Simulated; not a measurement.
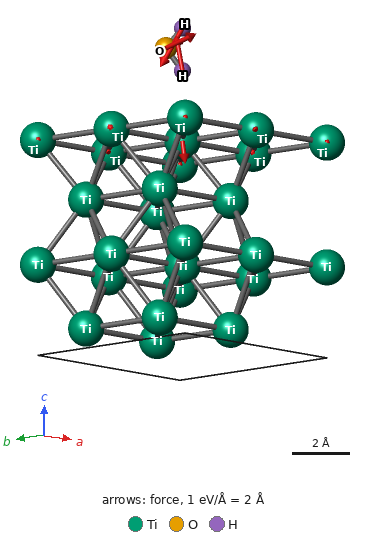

Starting geometry of a slab of composition Ti$_{16}$H$_{2}$O (cut from the P6_3/mmc phase) with the computed forces as red arrows. Style: ball-and-stick. Shown: the cell of the calculation, outlined in the plane, without the vacuum (origin shifted), from a free direction.

Case: 1 H2O a cell, upright, over a top Ti site. The slab is the (0 0 1) face of Ti with H2O on it. 8 atoms are held fixed.

The calculation used DFT PBE, scalar-relativistic, plane waves, PAW.

The input:
```yaml
crystal:
  lattice:
    - [5.8769161223, 0.0, 0.0]
    - [-2.9384580611, 5.0895586578, 0.0]
    - [0.0, 0.0, 26.542051022]
  atoms:
    - { symbol: Ti, position: [0.3333333333, 0.1666666667, 0.3014085081] }
    - { symbol: Ti, position: [0.3333333333, 0.6666666667, 0.3014085081] }
    - { symbol: Ti, position: [0.8333333333, 0.1666666667, 0.3014085081] }
    - { symbol: Ti, position: [0.8333333333, 0.6666666667, 0.3014085081] }
    - { symbol: Ti, position: [0.1666666667, 0.3333333333, 0.3890172993] }
    - { symbol: Ti, position: [0.1666666667, 0.8333333333, 0.3890172993] }
    - { symbol: Ti, position: [0.6666666667, 0.3333333333, 0.3890172993] }
    - { symbol: Ti, position: [0.6666666667, 0.8333333333, 0.3890172993] }
    - { symbol: Ti, position: [0.3333333333, 0.1666666667, 0.4797313343] }
    - { symbol: Ti, position: [0.3333333333, 0.6666666667, 0.4797313343] }
    - { symbol: Ti, position: [0.8333333333, 0.1666666667, 0.4797313343] }
    - { symbol: Ti, position: [0.8333333333, 0.6666666667, 0.4797313343] }
    - { symbol: Ti, position: [0.1666666667, 0.3333333333, 0.5615589731] }
    - { symbol: Ti, position: [0.1666666667, 0.8333333333, 0.5615589731] }
    - { symbol: Ti, position: [0.6666666667, 0.3333333333, 0.5615589731] }
    - { symbol: Ti, position: [0.6666666667, 0.8333333333, 0.5615589731] }
    - { symbol: O, position: [0.083557473, 0.3656571544, 0.6886403353] }
    - { symbol: H, position: [0.1666666667, 0.3333333333, 0.6591399776] }
    - { symbol: H, position: [0.1666666667, 0.3333333333, 0.7181444606] }
basis:
  ecutwfc: 420
kpoints:
  mp_grid: { grid: [4, 4, 1] }
hamiltonian:
  xc: pbe
scf:
  occupations: { method: gaussian, width: 0.1 }
output:
  forces: true
  eigenvalues: true
relax:
  adjacent_minimum: "off"
  f_tol: 0.04
  max_steps: 100
  constraints: [{ sites: [0, 1, 2, 3, 4, 5, 6, 7] }]
efield:
  axis: 3
  dipole_correction: true
  ramp_width: 0.04
```

Run as
```bash
dft run input.yaml --threads 4 --pin off --max-ram 10240MiB --backend cpu --events-out ev --progress --plain --runs-dir out
```

Question: Is this structure relaxed? If not, where do the atoms go?

Answer: It isn't relaxed: the largest force vector, on H19, is 0.85 eV/Å. The final displacements have little in common with the starting forces (cosine between the two patterns 0.24). The largest move is that of H19, 1.87 Å at 36° to the normal (−c side). Largest moves by element: H 1.87 Å, O 1.16 Å, Ti 0.38 Å. The cell doesn't change. Among the contacts that change: Ti13–O17 3.427 → 2.177 Å, Ti9–Ti13 2.756 → 3.025 Å, Ti10–Ti13 2.756 → 3.012 Å, Ti14–Ti15 2.938 → 3.052 Å. New bonds form, among them: Ti13–O17 (3.43 → 2.18 Å). After 18 accepted moves (19 points after the start) the energy has fallen by 0.657 eV per cell of the calculation. Largest force component: 0.75 eV/Å at the start, 0.02 eV/Å at the end. The line search rejected the trial step at point 5 of the run, counted from 0.

Limits of the set-up: the periodic images lie only 5.9 Å apart, so the values are limited by the cell's size.

Timing: the PBE relaxation behind this (19 atoms in its input) needed 11 min of wall time on 4 threads of Arm Neoverse V1, with a peak memory of 2.3 GiB. The host was shared, so the time is rough. The program was a development build.
